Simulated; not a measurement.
A point defect in Al2O3. A set of calculations on one system.

Supercell: a = 7.43 Å, b = 7.43 Å, c = 10.76 Å, α = 105.86°, β = 108.15°, γ = 98.80°.

The calculation used an electronic-structure code, DFT PBE, scalar-relativistic, plane waves, PAW.

Core electrons are frozen (PAW), so the maps are meaningful between the atoms, not at the nuclei.

Part 1: The defect

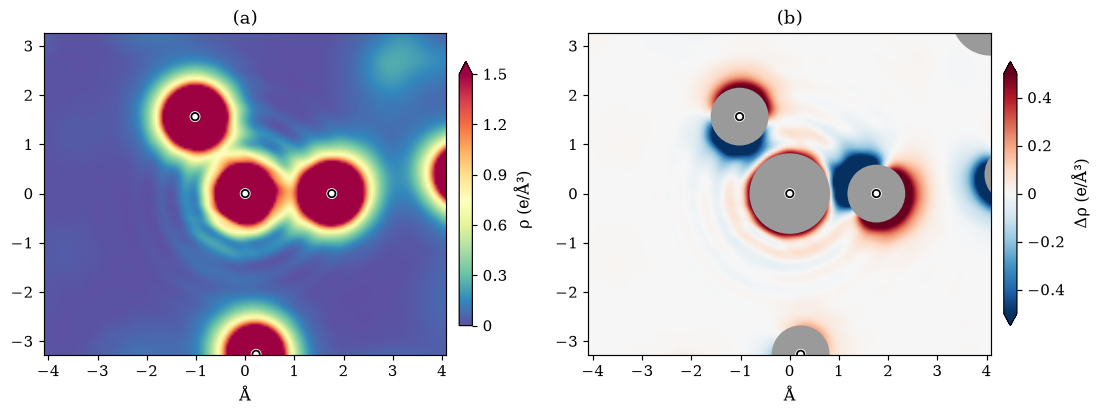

A point defect in Al2O3, in a 40-site supercell (relaxed): (a) valence pseudo-density and (b) its difference from the perfect crystal, on a plane through the defect site (centre) and two of its neighbours; periodic copies of the defect may show near the edges. Circles mark nuclei; grey discs cover the cores in (b).

Host space group Cmc2_1; k mesh 2×2×2, Gaussian smearing of 0.05 eV; spin-polarised. The host cell comes from a database of computed structures, not from a measurement. Periodic copies of the defect are only 7.4 Å apart, so its states may overlap. The defect started at one place with small seeded moments; other sites and spin states weren't tried.

Question: Which defect is it: an oxygen vacancy, Ga on an aluminium site or interstitial Li?

Answer: Ga on an aluminium site: the site holds an atom whose density differs from that of its host twins. Counted by group, the number of valence electrons is unchanged (the map also holds the semicore shells that the PAW files keep).

Part 2: States near the Fermi level

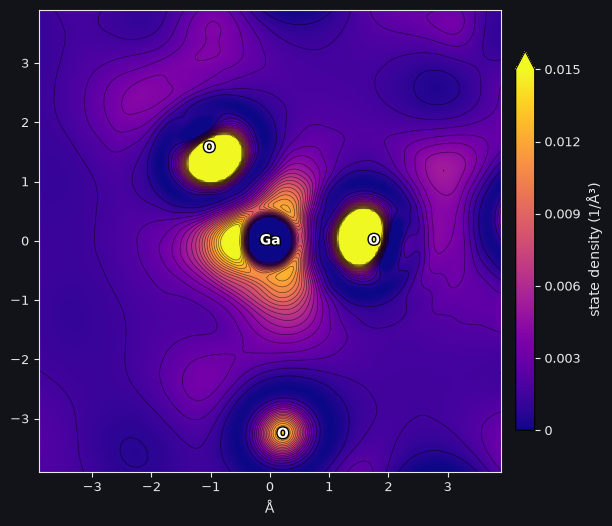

*Ga on an aluminium site in Al2O3 (40-site supercell, relaxed). Density of the Kohn–Sham states between +2.08 and +2.69 eV from the Fermi level (set midway between the highest filled and lowest empty level), scaled to one electron: a map on a plane through the defect site (centre) and two of its neighbours; periodic copies of the defect may show near the edges.*

Question: Is this a localised defect state, and where does it sit?

Answer: The state is spread over much of the cell: about 25 % lies on the five atoms within 1.9 Å of the site, out of 40.
- Shares are sums over atomic cells sized by the Bader volumes.
- Projected on a minimal set of atomic orbitals, a measure other than the cells, its character is Al 3s (55 %), O 2s (30 %) and Ga 4s (10 %).
- The window holds 0.2 one-electron states a cell.
- The perfect supercell's gap on this k mesh is 4.4 eV (semilocal functionals narrow gaps, and a coarse mesh can miss the band edges).

Part 3: Changing the charge

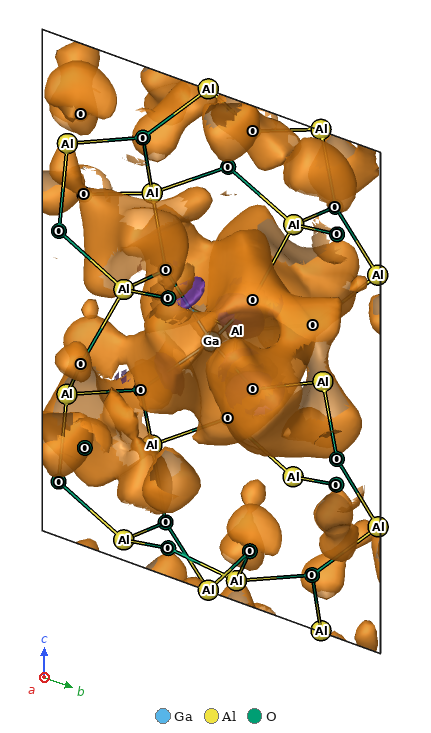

Ga on an aluminium site in Al2O3 (40-site supercell, charge −1 at the neutral defect's positions). Change of density from the neutral defect, for each electron added, positive where density is gained: orange surfaces at +0.003 and purple ones at −0.003 1/Å³, in the supercell (defect at the centre) seen along the a axis (the regions close to the nuclei are left out). Cores are masked to 0.8 Å (Ga), 0.8 Å (Al) and 0.6 Å (O).

Host space group Cmc2_1; k mesh 2×2×2, Gaussian smearing of 0.05 eV; spin-polarised; the charge is compensated by a uniform background, with no correction for the cell's size. The host cell comes from a database of computed structures, not from a measurement. Periodic copies of the defect are only 7.4 Å apart, so its states may overlap. The defect started at one place with small seeded moments; other sites and spin states weren't tried.

Question: Where does the charge come from or go?

Answer: The map is the change of the whole density, so it holds the host's screening as well as the carrier: under 10 % of it stands above the even share that like atoms far from the site hold, and about 25 % lies on the five atoms within 1.9 Å of the site, out of 40. The largest shares are on one O atom 1.8 Å from the site (under 10 %). Shares are sums over atomic cells sized by the Bader volumes. Neither charge state keeps a moment in this calculation; in the one with an odd electron count both spins share partly filled bands, which isn't shown to be the ground state. The charged cell has no gap at its Fermi level and the moment changes by less than the charge: the charge is exchanged largely with partly filled bands or levels, so in this small cell it isn't a clean charge state of the defect, whatever the isolated defect does.

Run times: 3.9 min (neutral defect), 6.4 s (perfect supercell), 22 s (state densities) and 4 min (charged defect), on 4 threads of Intel(R) Xeon(R) Platinum 8259CL CPU @ 2.50GHz (Skylake/Cascade Lake) (shared host).
